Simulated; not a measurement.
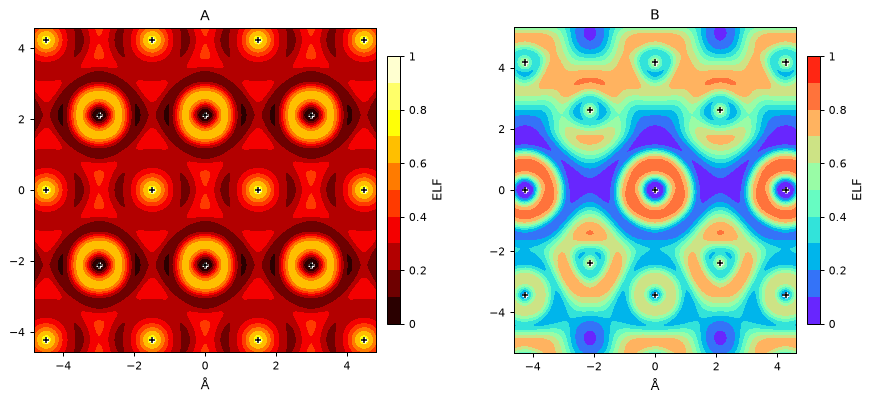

The ELF of 2 systems, each on a plane through atoms (crosses mark nuclei in the plane).

Method: Kohn-Sham DFT of a periodic cell, PBEsol, built-in PAW.

System 1: LaSi3Ru, the (010) plane of the conventional cell. Space group I4mm; a cell that goes back to a database of computed crystals (as listed there, or changed since), not necessarily the ambient phase; computed pressure about −3 GPa in this cell.

System 2: TiNi, the (101̄) plane of the conventional cell. Space group Pm-3m; a cell that goes back to a database of computed crystals (as listed there, or changed since), not necessarily the ambient phase; computed pressure about −3 GPa in this cell; the program warned that a starting moment wasn't kept; spin-polarised, but the moments vanished.

```
Ni Ti
1.0
     2.98807    0.00000    0.00000
     0.00000    2.98807    0.00000
     0.00000    0.00000    2.98807
Ni Ti
1 1
Direct
  0.00000 0.00000 0.00000
  0.50000 0.50000 0.50000
```

### Match each panel to its system.

Panel A is system 2, TiNi: the plane holds Ni and Ti. Ti–Ni (2.59 Å): the ELF is about 0.25 at the midpoint: no shared electron pair shows on this line. Panel B is system 1, LaSi3Ru: the plane holds La, Ru and Si. Si–Ru (2.38 Å): the ELF peaks at about 0.80 in the valence shell of Si, 0.8 Å from its nucleus, and is about 0.45 at the midpoint.

Wall-clock times: PBEsol single point (2 atoms), 5 s; PBEsol band structure (5 atoms), 36 s. They ran on one thread of Intel Xeon at 2.3 GHz. Launch command: `dft run input.yaml --threads 1 --pin off --max-ram 3584MiB --backend cpu --events-out ev --progress --plain --runs-dir out`. The times give a sense of scale, and aren't a controlled comparison. The hosts were shared, and the program was a development build.
